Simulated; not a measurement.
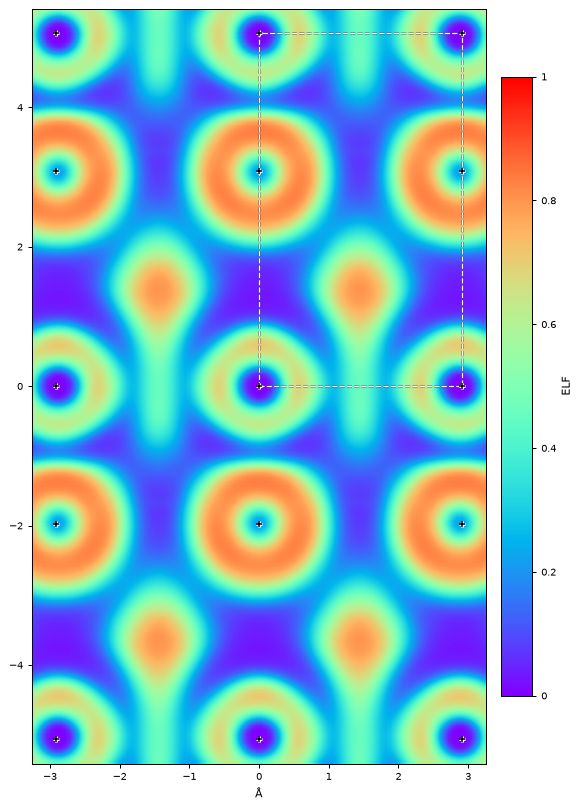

The electron localisation function on a plane through atoms (crosses mark nuclei in the plane).

Theory: DFT PBE+U, scalar-relativistic, plane waves, PAW.

Candidates:
A. TiO, a = 5.06 Å, b = 5.06 Å, c = 2.91 Å, α = 90.00°, β = 90.00°, γ = 120.00°. Space group P-62m; a cell that goes back to a database of computed crystals (as listed there, or changed since), not necessarily the ambient phase; computed without spin polarisation; Hubbard U of 4 eV on Ti d only.
B. WS$_{2}$, a = 5.74 Å, b = 5.74 Å, c = 3.87 Å, α = 90.00°, β = 90.00°, γ = 90.00°. Space group P4₂/mnm; a cell that goes back to a database of computed crystals (as listed there, or changed since), not necessarily the ambient phase; Hubbard U of 6.2 eV on W d only; spin-polarised.

Which candidate gave the map?

Answer. Candidate A: TiO on the (11̄0) plane of the conventional cell, which holds Ti and O. Ti–O (1.98 Å): the ELF peaks at about 0.85 in the valence shell of O, 0.6 Å from its nucleus, and is about 0.20 at the midpoint; no shared electron pair shows on this line. Ti–Ti (2.91 Å): the ELF is about 0.45 at the midpoint.

Cost: of two timed runs behind this (PBE+U cell relaxation; inputs of 6 atoms), the shorter took 2.1 min of wall time and the longer 11 min, on one thread of Intel Xeon Platinum 8488C (Sapphire Rapids) or Intel Xeon at 2.7 GHz. The hosts were shared with other jobs. The program was a development build.
